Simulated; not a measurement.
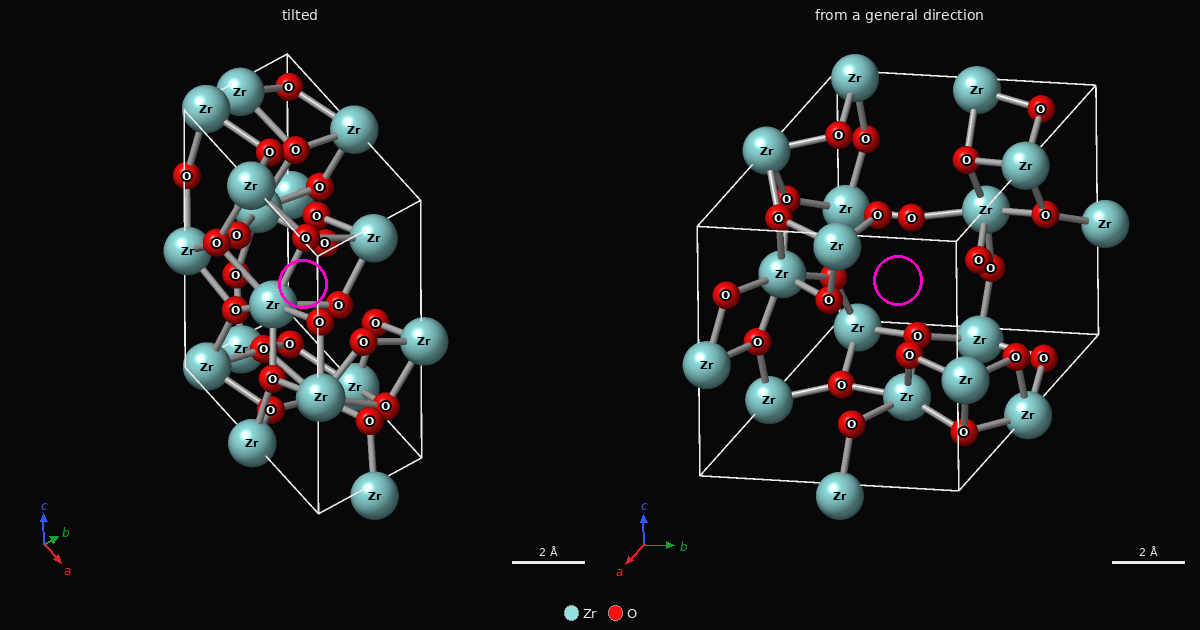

Drawn in the ball-and-stick manner and seen slightly off an axis and from a general direction. The frame is the supercell; atoms at its boundary are shown with their periodic copies. The host is ZrO$_{2}$, in a cell of 24 sites, and the cell is neutral. A ring marks the defect's site.

Which defect is modelled here, and what are its neighbours?

Answer. A zirconium vacancy. Around the empty site lie seven O at about 2.2 to 2.5 Å.

The calculation used DFT PBE, scalar-relativistic, plane waves, PAW, with plane waves up to 420 eV, 2×2×2 k-mesh, Gaussian smearing of 0.02 eV, collinear spins.

Is the defect magnetic?

Answer. Yes, a net moment of 4.0 μB per cell in this solution.

The atoms were relaxed in the host's cell with DFT PBE, scalar-relativistic, plane waves, PAW.

Run time: the PBE relaxation behind this (23 atoms in its input) took 2.2 min (wall time) on 8 threads of Arm Neoverse V1, with a peak memory of 1.4 GiB. The machine was shared, so the time is rough. The program was a development build.
